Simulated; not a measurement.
Nudged elastic band of InW8C8 (part 3 of 3)

Continued. System: InW8C8 (slab, 17 atoms in the cell). Method: DFT PBEsol, scalar-relativistic, plane waves, PAW, PAW set soft_1, no spin polarisation; cutoff 420 eV, 5×5×1 k-mesh, Fermi–Dirac smearing of 0.1 eV. The structure derives from an entry of the Crystallography Open Database. The input holds or restrains some coordinates. It belongs to a series of runs on one base structure; here: band between the two ends.

Geometry of the input (Å; fractional positions):
```
5.7298  0.0000  0.0000
-2.8649  4.9621  0.0000
0.0000  0.0000  16.2145
W  0.0000  0.0000  0.0617
C  0.3333  0.1665  0.1430
W  0.0004  -0.0004  0.2370
C  0.3353  0.1707  0.3105
W  -0.0000  0.5000  0.0617
C  0.3333  0.6667  0.1430
W  0.0004  0.5008  0.2370
C  0.3353  0.6647  0.3105
W  0.5000  0.0000  0.0617
C  0.8333  0.1667  0.1428
W  0.4992  -0.0004  0.2370
C  0.8333  0.1667  0.3057
W  0.5000  0.5000  0.0617
C  0.8335  0.6667  0.1430
W  0.5000  0.5000  0.2384
C  0.8293  0.6647  0.3105
In 0.1666  0.8334  0.4130
```

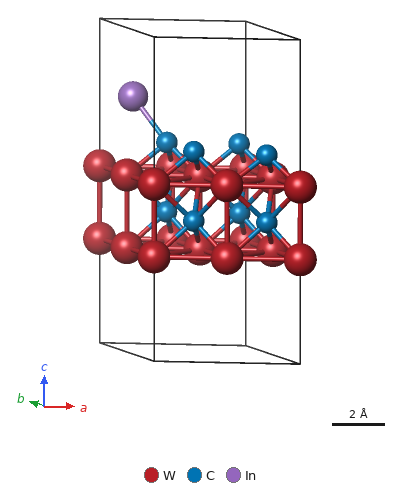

The input geometry (ball-and-stick view of the cell of the calculation, with the vacuum cut short, seen slightly off an axis). An atom can appear more than once, as a periodic image.

**Output, continued**
```
  k-point 0: bands = ["-68.8655", "-68.8474", "-68.8028", "-68.8025", "-68.7855", "-68.7852", "-68.7808", "-68.6133", "-33.7740", "-33.6872", "-33.6869", "-33.4896", "-33.4771", "-33.4767", "-33.4499", "-33.2765", "-33.2763", "-33.2755", "-33.0794", "-32.9931", "-32.9656", "-32.9655", "-32.9515", "-32.9510", "-32.8245", "-32.8062", "-32.8059", "-32.8059", "-32.7197", "-32.7189", "-32.5975", "-32.5970", "-8.9792", "-8.5787", "-8.5763", "-8.4500", "-8.4478", "-8.4476", "-6.4262", "-6.3092", "-6.3088", "-6.2727", "-5.5679", "-5.2860", "-5.2846", "-2.4618", "-1.8246", "-1.8233", "-1.7919", "-1.5694", "-1.5678", "-1.4401", "-0.5291", "0.8996", "1.2941", "1.2959", "1.3304", "1.3368", "1.4261", "1.5174", "1.6726", "1.6734", "1.8227", "1.8268", "2.7146", "2.7223", "2.9282", "3.0517", "3.0522", "3.5140", "3.7038", "3.7104", "3.7848", "4.0290", "5.1863", "5.1947", "5.2431", "5.2466", "5.4289", "5.5954", "5.5978", "6.0936", "6.1831", "7.2262", "7.2388", "7.3538", "7.3538", "7.3619", "7.7726", "8.4529", "8.4560", "8.4904", "9.4392", "9.6994", "9.7130", "9.7151"]
  k-point 1: bands = ["-68.8594", "-68.8416", "-68.8076", "-68.8025", "-68.7906", "-68.7852", "-68.7821", "-68.6142", "-33.7161", "-33.6359", "-33.6137", "-33.4425", "-33.4336", "-33.4323", "-33.4019", "-33.2910", "-33.2761", "-33.2755", "-33.0683", "-33.0409", "-33.0186", "-32.9627", "-32.9577", "-32.9486", "-32.8564", "-32.8553", "-32.8305", "-32.8064", "-32.7874", "-32.7395", "-32.6854", "-32.6177", "-8.7708", "-8.5761", "-8.5758", "-8.4487", "-8.4474", "-8.4101", "-6.5354", "-6.3011", "-6.2809", "-6.2494", "-5.5495", "-5.2826", "-5.1984", "-2.2378", "-1.6743", "-1.6721", "-1.5962", "-1.4231", "-1.3114", "-1.2284", "-0.3750", "0.5558", "0.6709", "1.0040", "1.2132", "1.3836", "1.4654", "1.4840", "1.6866", "1.9146", "2.1025", "2.2510", "2.2907", "2.6947", "2.9673", "3.1115", "3.1386", "3.5439", "3.5620", "3.7090", "3.7204", "4.0876", "4.6550", "4.7399", "4.8803", "4.9535", "5.1853", "5.1959", "5.3165", "5.7099", "6.0123", "7.1072", "7.1255", "7.2768", "7.3448", "7.3515", "7.8465", "8.1723", "8.1974", "8.3771", "8.8487", "9.1410", "9.2845", "9.4893"]
  k-point 2: bands = ["-68.8442", "-68.8274", "-68.8206", "-68.8047", "-68.8025", "-68.7852", "-68.7831", "-68.6156", "-33.6102", "-33.5217", "-33.4058", "-33.3891", "-33.3498", "-33.3407", "-33.3377", "-33.2739", "-33.2735", "-33.1843", "-33.1626", "-33.1615", "-33.0369", "-33.0175", "-32.9879", "-32.9602", "-32.9534", "-32.9527", "-32.9130", "-32.9098", "-32.8310", "-32.7859", "-32.7342", "-32.6695", "-8.5950", "-8.5759", "-8.5378", "-8.4489", "-8.4466", "-7.9696", "-7.1775", "-6.2342", "-6.2227", "-6.0114", "-5.6643", "-5.1800", "-5.0550", "-1.7372", "-1.4163", "-1.3924", "-1.1936", "-1.0067", "-0.7272", "-0.7174", "-0.2780", "0.0697", "0.0708", "0.5070", "1.0759", "1.1551", "1.2564", "1.5185", "1.7933", "1.8435", "2.2270", "2.3064", "2.6413", "2.7124", "2.9238", "3.0818", "3.1238", "3.3270", "3.4156", "3.7218", "3.7347", "3.7911", "3.9028", "4.1293", "4.1533", "4.3365", "4.7221", "4.8128", "5.6054", "5.9100", "6.0643", "6.5810", "6.8012", "6.9230", "6.9860", "7.0018", "7.0141", "7.3452", "7.9820", "8.0617", "8.6409", "8.8524", "9.1832", "9.2743"]
  k-point 12: bands = ["-68.8486", "-68.8313", "-68.8150", "-68.8051", "-68.7975", "-68.7906", "-68.7799", "-68.6153", "-33.6283", "-33.5135", "-33.5076", "-33.4043", "-33.3788", "-33.3241", "-33.3232", "-33.2847", "-33.2804", "-33.2628", "-33.1916", "-33.0524", "-33.0248", "-33.0030", "-32.9830", "-32.9778", "-32.9562", "-32.9250", "-32.8378", "-32.8294", "-32.8129", "-32.8067", "-32.7815", "-32.6600", "-8.6017", "-8.5789", "-8.5485", "-8.4489", "-8.4468", "-8.1494", "-6.7156", "-6.7055", "-6.0815", "-6.0298", "-5.5712", "-5.3593", "-4.9777", "-1.8444", "-1.6163", "-1.2989", "-1.2441", "-1.1092", "-1.0119", "-0.8070", "-0.2118", "0.0601", "0.5631", "0.7898", "0.8490", "1.1670", "1.3112", "1.4351", "1.6535", "1.8498", "2.1356", "2.2703", "2.4517", "2.6791", "2.8774", "2.9803", "3.2299", "3.3455", "3.5820", "3.6634", "3.7381", "4.1093", "4.2051", "4.2367", "4.2999", "4.4693", "4.9188", "5.0481", "5.4360", "5.5470", "6.1275", "6.6709", "6.7129", "6.7641", "7.1293", "7.3579", "7.5190", "7.5892", "8.1095", "8.5035", "8.5316", "8.7210", "8.8289", "9.0663"]
this run last wrote the band of iteration 41 to [file]
--- NEB band (5 images, 41 band iterations, 1142 SCF iterations) ---
  forward barrier  = 0.261454 eV
  backward barrier = 0.261454 eV
  lagrangian_above_aufbau_ev (what the smearing adds, to first order; not taken off the barriers): saddle image -0.141199 eV, end points -0.148801 and -0.148801 eV
  climbing image's point = of a kind that is not told: the force calls were inconclusive, a negative curvature could not be distinguished from the path's own, the only one lies far off the path, or fixed occupations may fill a level only in part (lowest curvatures found: 0.80 and 0.94 eV/Å²)
  0.49 of the way from image 2 to image 3 the energy stands 0.02 eV over every image's, off rest the climbing one's as moved across the path: a barrier can be hidden there
  energies are F+E_penalty+E_count in eV, relative to image 0
  image     s (Å)  Δ vs image 0  max|band force component| (eV/Å)
      0    0.0000      0.000000                                 —
      1    0.8336      0.225697                          7.805e-3
  *   2    1.6673      0.261454                          2.776e-2
      3    2.5009      0.225909                          7.884e-3
      4    3.3342     -0.000000                                 —
  climbing-image geometry (image 2):
  cell:  # Å, volume = 461.0099 Å³
    - [5.72978, 0.0, 0.0]
    - [-2.86489, 4.962135, 0.0]
    - [0.0, 0.0, 16.214505]
  atoms:
    - { symbol: W, position: [0.0, 0.0, 0.061673199999999984] }
    - { symbol: C, position: [0.33239567078534604, 0.16682772357517314, 0.14298236314494103] }
    - { symbol: W, position: [-0.00031772575157826516, -0.000632222390068142, 0.23885761395451813] }
    - { symbol: C, position: [0.3355283580285005, 0.1616101634989925, 0.31011931505125845] }
    - { symbol: W, position: [-2.7755575615628914e-17, 0.49999999999999994, 0.061673199999999984] }
    - { symbol: C, position: [0.332325059185999, 0.6646511982539963, 0.14297360263452857] }
    - { symbol: W, position: [-0.0003016275701690496, 0.49804521557269343, 0.23884341626130737] }
    - { symbol: C, position: [0.3354829101135188, 0.6709612904574891, 0.3101019964402241] }
    - { symbol: W, position: [0.5, 0.0, 0.061673199999999984] }
    - { symbol: C, position: [0.834431551024555, 0.1668280767504652, 0.14298271736668192] }
    - { symbol: W, position: [0.49931491220000757, -0.001367832468045138, 0.2329883986969837] }
    - { symbol: C, position: [0.8260722042814874, 0.16160318523820857, 0.31011888348083216] }
    - { symbol: W, position: [0.5, 0.49999999999999994, 0.061673199999999984] }
    - { symbol: C, position: [0.8330622847767157, 0.6661238953632161, 0.1428743881574828] }
    - { symbol: W, position: [0.4983439607663316, 0.49804537671482085, 0.23884207125836562] }
    - { symbol: C, position: [0.8324271275502974, 0.6648637024333358, 0.3074594458925788] }
    - { symbol: In, position: [0.4983498216712066, 0.9968287428721141, 0.41790444298077745] }
```

**The last band as extended XYZ (Å, eV, eV/Å)**
```
17
Lattice="5.7298 0.0000 0.0000 -2.8649 4.9621 0.0000 0.0000 0.0000 16.2145" Properties=species:S:1:pos:R:3:forces:R:3 image=0 energy=-89545.89105
W     0.0000    0.0000    1.0000    0.0278  -0.0160  -0.0688
C     1.4325    0.8263    2.3190   -0.0009  -0.0001  -0.0005
W     0.0031   -0.0018    3.8424    0.0003  -0.0001  -0.0005
C     1.4323    0.8469    5.0349   -0.0002   0.0009   0.0009
W    -1.4324    2.4811    1.0000    0.0007   0.0309  -0.0675
C    -0.0004    3.3084    2.3190   -0.0030   0.0013  -0.0008
W    -1.4325    2.4848    3.8424    0.0006   0.0011  -0.0016
C     0.0170    3.2983    5.0350    0.0004  -0.0002   0.0006
W     2.8649    0.0000    1.0000   -0.0264  -0.0159  -0.0676
C     4.2975    0.8269    2.3162   -0.0022   0.0013   0.0011
W     2.8616   -0.0018    3.8424   -0.0005  -0.0010  -0.0014
C     4.2972    0.8271    4.9567    0.0007  -0.0005   0.0000
W     1.4324    2.4811    1.0000    0.0005  -0.0003   0.2040
C     2.8655    3.3084    2.3189   -0.0005   0.0005  -0.0002
W     1.4323    2.4812    3.8656    0.0025  -0.0013   0.0004
C     2.8475    3.2982    5.0349   -0.0008  -0.0002   0.0009
In   -1.4331    4.1354    6.6970    0.0009  -0.0005   0.0012
17
Lattice="5.7298 0.0000 0.0000 -2.8649 4.9621 0.0000 0.0000 0.0000 16.2145" Properties=species:S:1:pos:R:3:forces:R:3 image=1 energy=-89545.66536
W     0.0000    0.0000    1.0000    0.0644  -0.0014   0.0401
C     1.4312    0.8269    2.3182    0.0008   0.0011  -0.0003
W     0.0135    0.0013    3.8615    0.0009   0.0063   0.0020
C     1.4716    0.8481    5.0335    0.0053   0.0193  -0.0003
W    -1.4324    2.4811    1.0000    0.0432   0.0354   0.0392
C     0.0004    3.3051    2.3182   -0.0004   0.0037  -0.0013
W    -1.4216    2.4867    3.8615    0.0043   0.0121  -0.0014
C     0.0421    3.3244    5.0331    0.0092   0.0055  -0.0006
W     2.8649    0.0000    1.0000    0.0218  -0.0015  -0.2234
C     4.3030    0.8292    2.3189    0.0008   0.0016  -0.0009
W     2.8745    0.0023    3.8137    0.0016  -0.0008   0.0177
C     4.2997    0.8240    4.9762    0.0122   0.0125  -0.0207
W     1.4324    2.4811    1.0000    0.0409   0.0094   0.1361
C     2.8688    3.3091    2.3189   -0.0002   0.0021  -0.0008
W     1.4389    2.4813    3.8593    0.0061   0.0024  -0.0006
C     2.8654    3.3039    4.9996   -0.0001   0.0038  -0.0007
In   -0.7188    4.5389    6.8189   -0.2110  -0.1114   0.0159
17
Lattice="5.7298 0.0000 0.0000 -2.8649 4.9621 0.0000 0.0000 0.0000 16.2145" Properties=species:S:1:pos:R:3:forces:R:3 image=2 energy=-89545.62960
W     0.0000    0.0000    1.0000    0.0000  -0.0549   0.1427
C     1.4266    0.8278    2.3184   -0.0040   0.0043   0.0003
W     0.0000   -0.0031    3.8730    0.0000   0.0176   0.0124
C     1.4595    0.8019    5.0284    0.0026   0.0175  -0.0039
W    -1.4324    2.4811    1.0000   -0.0236  -0.0177   0.1410
C     0.0000    3.2981    2.3182    0.0000   0.0037  -0.0004
W    -1.4286    2.4714    3.8727   -0.0005   0.0109   0.0076
C     0.0000    3.3294    5.0282    0.0000   0.0212   0.0004
W     2.8649    0.0000    1.0000    0.0000  -0.0284  -0.4628
C     4.3032    0.8278    2.3184    0.0039   0.0043   0.0003
W     2.8649   -0.0068    3.7778    0.0000  -0.0025   0.0278
C     4.2702    0.8019    5.0284   -0.0027   0.0175  -0.0038
W     1.4324    2.4811    1.0000    0.0236  -0.0177   0.1410
C     2.8649    3.3054    2.3166    0.0000   0.0050  -0.0016
W     1.4286    2.4714    3.8727    0.0004   0.0109   0.0076
C     2.8649    3.2991    4.9853    0.0000   0.0019  -0.0005
In   -0.0004    4.9464    6.7761    0.0003   0.0064  -0.0077
17
Lattice="5.7298 0.0000 0.0000 -2.8649 4.9621 0.0000 0.0000 0.0000 16.2145" Properties=species:S:1:pos:R:3:forces:R:3 image=3 energy=-89545.66515
W     0.0000    0.0000    1.0000   -0.0643  -0.0014   0.0402
C     1.4268    0.8292    2.3189   -0.0008   0.0016  -0.0009
W    -0.0135    0.0013    3.8616   -0.0009   0.0063   0.0021
C     1.4301    0.8239    4.9762   -0.0122   0.0125  -0.0207
W    -1.4324    2.4811    1.0000   -0.0408   0.0094   0.1360
C    -0.0004    3.3051    2.3182    0.0004   0.0036  -0.0013
W    -1.4389    2.4813    3.8593   -0.0061   0.0024  -0.0006
C    -0.0420    3.3244    5.0331   -0.0092   0.0055  -0.0006
W     2.8649    0.0000    1.0000   -0.0217  -0.0015  -0.2237
C     4.2986    0.8269    2.3182   -0.0008   0.0011  -0.0003
W     2.8553    0.0023    3.8136   -0.0016  -0.0008   0.0177
C     4.2582    0.8480    5.0335   -0.0054   0.0192  -0.0003
W     1.4324    2.4811    1.0000   -0.0431   0.0354   0.0394
C     2.8610    3.3091    2.3189    0.0002   0.0021  -0.0008
W     1.4216    2.4867    3.8615   -0.0044   0.0121  -0.0013
C     2.8644    3.3038    4.9995    0.0001   0.0037  -0.0008
In    0.7180    4.5393    6.8190    0.2107  -0.1112   0.0159
17
Lattice="5.7298 0.0000 0.0000 -2.8649 4.9621 0.0000 0.0000 0.0000 16.2145" Properties=species:S:1:pos:R:3:forces:R:3 image=4 energy=-89545.89105
W     0.0000    0.0000    1.0000   -0.0264  -0.0159  -0.0676
C     1.4326    0.8269    2.3162   -0.0022   0.0013   0.0011
W    -0.0033   -0.0018    3.8424   -0.0005  -0.0010  -0.0014
C     1.4323    0.8271    4.9567    0.0007  -0.0005   0.0000
W    -1.4324    2.4811    1.0000    0.0005  -0.0003   0.2040
C     0.0006    3.3084    2.3189   -0.0005   0.0005  -0.0002
W    -1.4326    2.4812    3.8656    0.0025  -0.0013   0.0005
C    -0.0173    3.2982    5.0349   -0.0008  -0.0002   0.0009
W     2.8649    0.0000    1.0000    0.0278  -0.0160  -0.0688
C     4.2974    0.8263    2.3190   -0.0009  -0.0001  -0.0005
W     2.8680   -0.0018    3.8424    0.0003  -0.0001  -0.0005
C     4.2972    0.8469    5.0349   -0.0002   0.0009   0.0009
W     1.4324    2.4811    1.0000    0.0007   0.0309  -0.0675
C     2.8644    3.3084    2.3190   -0.0030   0.0013  -0.0008
W     1.4323    2.4848    3.8424    0.0006   0.0011  -0.0016
C     2.8819    3.2983    5.0350    0.0004  -0.0002   0.0006
In    1.4318    4.1354    6.6970    0.0009  -0.0005   0.0011
```

**Summary**

- outcome: converged under the restraints of the input
- highest image above the start: 0.262 eV
- highest image above the end: 0.262 eV
- electrons treated: 157
- hardware: 4 threads of Arm Neoverse V1, 24 GiB of memory available, shared host
- wall time: 56 min (CPU time 3 h)
- peak memory: 2.8 GiB

**Remarks**

Notes on the run: the PAW datasets were made with another functional. Spin–orbit coupling is left out, which matters for W.
